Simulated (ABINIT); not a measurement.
# Phonon calculation, with input and output: ZrB₂ (part 2 of 2)

ZrB₂ (P6/mmm, 3 atoms in the cell); Kohn-Sham DFT of a periodic cell, LDA, PseudoDojo NC SR LDA v0.4 stringent, no spin polarisation (ABINIT 10.8.3); cutoff 925.19 eV, 8×8×6 k-mesh, fermi-dirac of 0.05 eV. The structure derives from an entry of the Crystallography Open Database.

Geometry of the input (Å; fractional positions):
```
3.1700  0.0000  0.0000
-1.5850  2.7453  0.0000
0.0000  0.0000  3.5330
Zr 0.0000  0.0000  0.0000
B  0.6667  0.3333  0.5000
B  0.3333  0.6667  0.5000
```

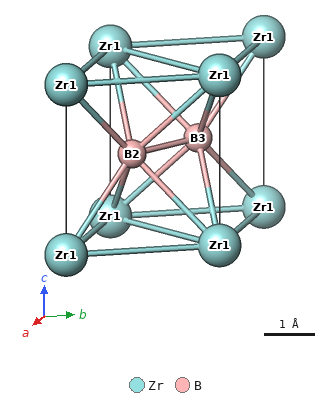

Fig. 1: The structure as given in the input (ball-and-stick view of the cell of the calculation, seen slightly off an axis; atoms are numbered from 1 in the order of the input). An atom can appear more than once, as a periodic image.

What the program printed, continued
```
--- !EnergyTerms
iteration_state     : {dtset: 1, }
comment             : Components of total free energy in Hartree
kinetic             :  1.86007485913473E+01
hartree             :  6.21345232379322E+00
xc                  : -1.25351832716391E+01
Ewald energy        : -4.82953939843553E+01
psp_core            :  2.19159387585486E+00
local_psp           : -2.81970954674858E+01
non_local_psp       :  5.30365101375446E+00
internal            : -5.67182269187304E+01
'-kT*entropy'       : -1.26685983394424E-04
total_energy        : -5.67183536047138E+01
total_energy_eV     : -1.54338502717400E+03
band_energy         : -3.19828139064236E+00
...

 Cartesian components of stress tensor (hartree/bohr^3)
  sigma(1 1)=  3.00413219E-04  sigma(3 2)=  0.00000000E+00
  sigma(2 2)=  3.00413219E-04  sigma(3 1)=  0.00000000E+00
  sigma(3 3)=  3.05941889E-04  sigma(2 1)= -1.04695126E-13

-Cartesian components of stress tensor (GPa)         [Pressure= -8.8927E+00 GPa]
- sigma(1 1)=  8.83846205E+00  sigma(3 2)=  0.00000000E+00
- sigma(2 2)=  8.83846205E+00  sigma(3 1)=  0.00000000E+00
- sigma(3 3)=  9.00112115E+00  sigma(2 1)= -3.08023695E-09

================================================================================
== DATASET  2 ==================================================================

--- !DatasetInfo
iteration_state: {dtset: 2, }
dimensions: {natom: 3, nkpt: 192, mband: 17, nsppol: 1, nspinor: 1, nspden: 1, mpw: 1978, }
cutoff_energies: {ecut:  34.0, pawecutdg:  -1.0, }
electrons: {nelect:   1.80000000E+01, charge:   0.00000000E+00, occopt:   3.00000000E+00, tsmear:   1.83747000E-03, }
meta: {optdriver: 1, rfphon: 1, }
...

 mkfilename : getwfk/=0, take file _WFK from output of DATASET   1.

 Exchange-correlation functional for the present dataset will be:
  LDA: Perdew-Wang 92 LSD fit to Ceperley-Alder data - ixc=7
  J.P.Perdew and Y.Wang, PRB 45, 13244 (1992)

 Real(R)+Recip(G) space primitive vectors, cartesian coordinates (Bohr,Bohr^-1):
 R(1)=  5.9904318  0.0000000  0.0000000  G(1)=  0.1669329  0.0963787  0.0000000
 R(2)= -2.9952159  5.1878661  0.0000000  G(2)=  0.0000000  0.1927575  0.0000000
 R(3)=  0.0000000  0.0000000  6.6764024  G(3)=  0.0000000  0.0000000  0.1497813
 Unit cell volume ucvol=  2.0748628E+02 bohr^3
 Angles (23,13,12)=  9.00000000E+01  9.00000000E+01  1.20000000E+02 degrees
 setup1 : take into account q-point for computing boxcut.

 getcut: wavevector=  0.0000  0.0000  0.0000  ngfft=  32  32  36
         ecut(hartree)=     34.000   => boxcut(ratio)=   2.03511
--------------------------------------------------------------------------------

 ==>  initialize data related to q vector <==

 The list of irreducible perturbations for this q vector is:
    1)    idir= 1    ipert=   1
    2)    idir= 3    ipert=   1
    3)    idir= 1    ipert=   2
    4)    idir= 3    ipert=   2

================================================================================

 The perturbation idir=   2  ipert=   1 is
 symmetric of a previously calculated perturbation.
 So, its SCF calculation is not needed.

 The perturbation idir=   2  ipert=   2 is
 symmetric of a previously calculated perturbation.
 So, its SCF calculation is not needed.

 The perturbation idir=   1  ipert=   3 is
 symmetric of a previously calculated perturbation.
 So, its SCF calculation is not needed.

 The perturbation idir=   2  ipert=   3 is
 symmetric of a previously calculated perturbation.
 So, its SCF calculation is not needed.

 The perturbation idir=   3  ipert=   3 is
 symmetric of a previously calculated perturbation.
 So, its SCF calculation is not needed.

--------------------------------------------------------------------------------
 Perturbation wavevector (in red.coord.)   0.000000  0.000000  0.000000
 Perturbation : displacement of atom   1   along direction   1
 Found     4 symmetries that leave the perturbation invariant.
 symkpt : the number of k-points, thanks to the symmetries,
 is reduced to    63 .

--------------------------------------------------------------------------------

--------------------------------------------------------------------------------

 dfpt_looppert : total number of electrons, from k and k+q
  fully or partially occupied states are    1.800000E+01 and    1.800000E+01.
 Initialisation of the first-order wave-functions :
  ireadwf=   0

--- !BeginCycle
iteration_state: {dtset: 2, }
solver: {iscf: 7, nstep: 80, nline: 4, wfoptalg: 0, }
tolerances: {tolvrs: 1.00E-08, }
...

     iter   2DEtotal(Ha)        deltaE(Ha) residm    vres2
-ETOT  1   5.1755146245498     -1.462E+03 4.973E+00 1.558E+02
 ETOT  2   4.6691755072514     -5.063E-01 9.601E-02 7.332E-01
 ETOT  3   4.6687083601487     -4.671E-04 4.987E-03 6.639E-02
 ETOT  4   4.6686687519409     -3.961E-05 1.040E-03 1.580E-03
 ETOT  5   4.6686677632563     -9.887E-07 1.412E-04 2.329E-06
 ETOT  6   4.6686677623886     -8.677E-10 3.846E-05 7.435E-09

 At SCF step    6       vres2   =  7.43E-09 < tolvrs=  1.00E-08 =>converged.
================================================================================

 ----iterations are completed or convergence reached----

 Mean square residual over all n,k,spin=   53.205E-09; max=  38.456E-06

 2DEtotal=    0.4668667762E+01 Ha. Also 2DEtotal=    0.127040921737E+03 eV
    (2DErelax=   -1.4626336808E+03 Ha. 2DEnonrelax=    1.4673023485E+03 Ha)
    (  non-var. 2DEtotal :    4.6686622110E+00 Ha)

--------------------------------------------------------------------------------
 Perturbation wavevector (in red.coord.)   0.000000  0.000000  0.000000
 Perturbation : displacement of atom   1   along direction   3
 Found    12 symmetries that leave the perturbation invariant.
 symkpt : the number of k-points, thanks to the symmetries,
 is reduced to    30 .

--------------------------------------------------------------------------------

--------------------------------------------------------------------------------

 dfpt_looppert : total number of electrons, from k and k+q
  fully or partially occupied states are    1.800000E+01 and    1.800000E+01.
 Initialisation of the first-order wave-functions :
  ireadwf=   0

--- !BeginCycle
iteration_state: {dtset: 2, }
solver: {iscf: 7, nstep: 80, nline: 4, wfoptalg: 0, }
tolerances: {tolvrs: 1.00E-08, }
...

     iter   2DEtotal(Ha)        deltaE(Ha) residm    vres2
-ETOT  1   8.6683304986394     -1.923E+03 5.799E+00 7.520E+03
 ETOT  2   6.2007898792806     -2.468E+00 1.538E-01 1.654E+02
 ETOT  3   6.1455002122755     -5.529E-02 1.312E-02 4.681E+00
 ETOT  4   6.1434567945435     -2.043E-03 1.128E-03 1.422E-02
 ETOT  5   6.1434515736526     -5.221E-06 3.485E-04 2.958E-05
 ETOT  6   6.1434515531344     -2.052E-08 3.201E-05 9.085E-08
 ETOT  7   6.1434515530512     -8.322E-11 1.217E-05 2.034E-10

 At SCF step    7       vres2   =  2.03E-10 < tolvrs=  1.00E-08 =>converged.
================================================================================

 ----iterations are completed or convergence reached----

 Mean square residual over all n,k,spin=   28.734E-09; max=  12.168E-06

 2DEtotal=    0.6143451553E+01 Ha. Also 2DEtotal=    0.167171833094E+03 eV
    (2DErelax=   -1.9259060564E+03 Ha. 2DEnonrelax=    1.9320495080E+03 Ha)
    (  non-var. 2DEtotal :    6.1434468005E+00 Ha)

--------------------------------------------------------------------------------
 Perturbation wavevector (in red.coord.)   0.000000  0.000000  0.000000
 Perturbation : displacement of atom   2   along direction   1
 Found     2 symmetries that leave the perturbation invariant.
 symkpt : the number of k-points, thanks to the symmetries,
 is reduced to   102 .

--------------------------------------------------------------------------------

--------------------------------------------------------------------------------

 dfpt_looppert : total number of electrons, from k and k+q
  fully or partially occupied states are    1.800000E+01 and    1.800000E+01.
 Initialisation of the first-order wave-functions :
  ireadwf=   0

--- !BeginCycle
iteration_state: {dtset: 2, }
solver: {iscf: 7, nstep: 80, nline: 4, wfoptalg: 0, }
tolerances: {tolvrs: 1.00E-08, }
...

     iter   2DEtotal(Ha)        deltaE(Ha) residm    vres2
-ETOT  1   6.1813092455423     -2.169E+02 4.195E+00 2.483E+03
 ETOT  2   5.1431185629259     -1.038E+00 5.375E-01 8.066E+00
 ETOT  3   5.1388185217802     -4.300E-03 5.498E-02 1.739E-01
 ETOT  4   5.1387418772096     -7.664E-05 1.116E-02 1.085E-02
 ETOT  5   5.1387349373166     -6.940E-06 1.381E-03 1.149E-05
 ETOT  6   5.1387349327730     -4.544E-09 4.455E-04 1.416E-07
 ETOT  7   5.1387349327179     -5.508E-11 5.826E-05 2.598E-08
 ETOT  8   5.1387349327089     -8.981E-12 1.933E-05 1.735E-09

 At SCF step    8       vres2   =  1.74E-09 < tolvrs=  1.00E-08 =>converged.
================================================================================

 ----iterations are completed or convergence reached----

 Mean square residual over all n,k,spin=   31.951E-09; max=  19.329E-06

 2DEtotal=    0.5138734933E+01 Ha. Also 2DEtotal=    0.139832101070E+03 eV
    (2DErelax=   -2.1797788261E+02 Ha. 2DEnonrelax=    2.2311661754E+02 Ha)
    (  non-var. 2DEtotal :    5.1387348353E+00 Ha)

--------------------------------------------------------------------------------
 Perturbation wavevector (in red.coord.)   0.000000  0.000000  0.000000
 Perturbation : displacement of atom   2   along direction   3
 Found     6 symmetries that leave the perturbation invariant.
 symkpt : the number of k-points, thanks to the symmetries,
 is reduced to    45 .

--------------------------------------------------------------------------------

--------------------------------------------------------------------------------

 dfpt_looppert : total number of electrons, from k and k+q
  fully or partially occupied states are    1.800000E+01 and    1.800000E+01.
 Initialisation of the first-order wave-functions :
  ireadwf=   0

--- !BeginCycle
iteration_state: {dtset: 2, }
solver: {iscf: 7, nstep: 80, nline: 4, wfoptalg: 0, }
tolerances: {tolvrs: 1.00E-08, }
...

     iter   2DEtotal(Ha)        deltaE(Ha) residm    vres2
-ETOT  1   6.0939497730674     -2.698E+02 2.838E+00 6.405E+03
 ETOT  2   4.2785673655983     -1.815E+00 2.075E-01 1.034E+02
 ETOT  3   4.2443455239295     -3.422E-02 5.940E-03 3.917E+00
 ETOT  4   4.2427435111379     -1.602E-03 1.197E-03 1.435E-02
 ETOT  5   4.2427374426489     -6.068E-06 1.908E-04 2.978E-05
 ETOT  6   4.2427374275544     -1.509E-08 2.195E-05 1.580E-07
 ETOT  7   4.2427374274975     -5.684E-11 8.760E-06 1.156E-09

 At SCF step    7       vres2   =  1.16E-09 < tolvrs=  1.00E-08 =>converged.
================================================================================

 ----iterations are completed or convergence reached----

 Mean square residual over all n,k,spin=   19.355E-09; max=  87.601E-07

 2DEtotal=    0.4242737427E+01 Ha. Also 2DEtotal=    0.115450766880E+03 eV
    (2DErelax=   -2.7170108696E+02 Ha. 2DEnonrelax=    2.7594382439E+02 Ha)
    (  non-var. 2DEtotal :    4.2427345551E+00 Ha)

================================================================================

 ---- first-order wavefunction calculations are completed ----

 ==> Compute Derivative Database <==

  Dynamical matrix, in cartesian coordinates,
   if specified in the inputs, asr has been imposed
     j1       j2             matrix element
  dir pert dir pert     real part    imaginary part

   1    1   1    1         0.1301254793        -0.0000000000
   1    1   1    2        -0.0650627397         0.0000000000
   1    1   1    3        -0.0650627397         0.0000000000

   2    1   2    1         0.1301254793        -0.0000000000
   2    1   2    2        -0.0650627397         0.0000000000
   2    1   2    3        -0.0650627397         0.0000000000

   3    1   3    1         0.1378494217         0.0000000000
   3    1   3    2        -0.0689247109         0.0000000000
   3    1   3    3        -0.0689247109        -0.0000000000

   1    2   1    1        -0.0650629321        -0.0000000000
   1    2   1    2         0.1432006433         0.0000000000
   1    2   1    3        -0.0781377112         0.0000000000

   2    2   2    1        -0.0650629321        -0.0000000000
   2    2   2    2         0.1432006433         0.0000000000
   2    2   2    3        -0.0781377112        -0.0000000000

   3    2   3    1        -0.0689244377        -0.0000000000
   3    2   3    2         0.0951822296         0.0000000000
   3    2   3    3        -0.0262577919        -0.0000000000

   1    3   1    1        -0.0650629321        -0.0000000000
   1    3   1    2        -0.0781377112        -0.0000000000
   1    3   1    3         0.1432006433         0.0000000000

   2    3   2    1        -0.0650629321        -0.0000000000
   2    3   2    2        -0.0781377112         0.0000000000
   2    3   2    3         0.1432006433        -0.0000000000

   3    3   3    1        -0.0689244377         0.0000000000
   3    3   3    2        -0.0262577919         0.0000000000
   3    3   3    3         0.0951822296        -0.0000000000

  Phonon wavevector (reduced coordinates) :  0.00000  0.00000  0.00000
 Phonon energies in Hartree :
   0.000000E+00  0.000000E+00  0.000000E+00  2.020888E-03  2.020888E-03
   2.079995E-03  2.482378E-03  3.351316E-03  3.351316E-03
 Phonon frequencies in cm-1    :
   0.000000E+00  0.000000E+00  0.000000E+00  4.435336E+02  4.435336E+02
   4.565062E+02  5.448190E+02  7.355288E+02  7.355288E+02

== END DATASET(S) ==============================================================
================================================================================

 -outvars: echo values of variables after computation  --------
            acell      1.0000000000E+00  1.0000000000E+00  1.0000000000E+00 Bohr
           etotal1    -5.6718353605E+01
           etotal2     4.2427374275E+00
            fcart1     1.4046593939E-30  2.9735950903E-30 -0.0000000000E+00
                      -1.2641934545E-29 -1.0002092576E-29 -0.0000000000E+00
                       1.1237275151E-29  7.0284974860E-30 -0.0000000000E+00
            fcart2     0.0000000000E+00  0.0000000000E+00  0.0000000000E+00
                       0.0000000000E+00  0.0000000000E+00  0.0000000000E+00
                       0.0000000000E+00  0.0000000000E+00  0.0000000000E+00
            rprim      5.9904318151E+00  0.0000000000E+00  0.0000000000E+00
                      -2.9952159075E+00  5.1878661315E+00  0.0000000000E+00
                       0.0000000000E+00  0.0000000000E+00  6.6764023983E+00
           strten1     3.0041321908E-04  3.0041321915E-04  3.0594188948E-04
                       0.0000000000E+00  0.0000000000E+00 -1.0469512598E-13
           strten2     0.0000000000E+00  0.0000000000E+00  0.0000000000E+00
                       0.0000000000E+00  0.0000000000E+00  0.0000000000E+00
           xangst      0.0000000000E+00  0.0000000000E+00  0.0000000000E+00
                       1.5849999989E+00  9.1510017605E-01  1.7664999988E+00
                       1.7639202457E-11  1.8302003521E+00  1.7664999988E+00
             xred      0.0000000000E+00  0.0000000000E+00  0.0000000000E+00
                       6.6666666667E-01  3.3333333333E-01  5.0000000000E-01
                       3.3333333333E-01  6.6666666667E-01  5.0000000000E-01
 Calculation completed.
```

Summary

| quantity | value |
| --- | --- |
| outcome | converged |
| space group (tolerance 0.01 Å) | P6/mmm (191) |
| electrons treated | 18 |
| free energy | −1543.3850 eV |
| Fermi energy | 12.216 eV |
| pressure | −8.89 GPa |
| largest force (length of the vector) | under 0.001 eV/Å |
| hardware | 4 threads of Intel Xeon (Granite Rapids), 128 GiB of memory available, shared host |

Remarks

Points of doubt noted for this run: k mesh coarse for metal response. The cell is under a tension of 8.9 GPa at this level, so it is not at its volume of zero pressure.
